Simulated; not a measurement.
A periodic structure is given below.

```cif
data_structure
_symmetry_space_group_name_H-M 'I 4/m m m'
_symmetry_Int_Tables_number 139
_cell_length_a 3.5625
_cell_length_b 3.5625
_cell_length_c 10.2803
_cell_angle_alpha 90.000
_cell_angle_beta 90.000
_cell_angle_gamma 90.000
_cell_volume 130.47
loop_
_atom_site_label
_atom_site_type_symbol
_atom_site_symmetry_multiplicity
_atom_site_Wyckoff_symbol
_atom_site_fract_x
_atom_site_fract_y
_atom_site_fract_z
_atom_site_occupancy
B1 B 4 e 0.50000 0.50000 0.14687 1
C1 C 2 b 0.50000 0.50000 0.00000 1
Co1 Co 4 d 0.50000 0.00000 0.25000 1
Gd1 Gd 2 a 0.00000 0.00000 0.00000 1
```

Question: Give a crystallographic description of this input.

Answer: This is GdCo2B2C. The atoms follow space group I4/mmm (No. 139); the Bravais lattice is body-centred tetragonal. One cell contains 2 Gd, 4 Co, 4 B, 2 C, 12 atoms in all.

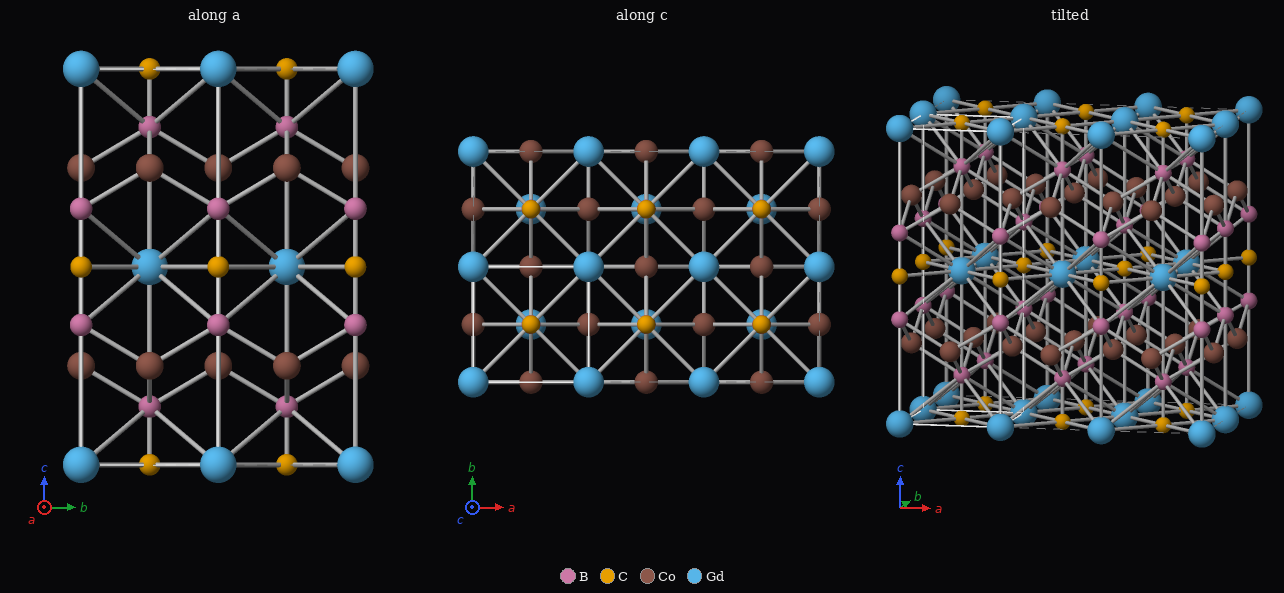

Figure: ball-and-stick view along the a axis, along the c axis and slightly off an axis. The picture spans 3×2×1 cells, one conventional unit cell being drawn with solid lines.

Origin of the cell: a structure listed in the Materials Project. The geometry was optimised with DFT PBE, scalar-relativistic, plane waves, PAW.

Timing: the PBE cell relaxation behind this (6 atoms in its input) took 80 s on 8 threads of Arm Neoverse V1, with a peak memory of 1 GiB. Launch command: `dft run input.yaml --threads 8 --pin off --max-ram 14336MiB --backend cpu --events-out ev --progress --plain --runs-dir out`. The host was shared, and the program was a development build.
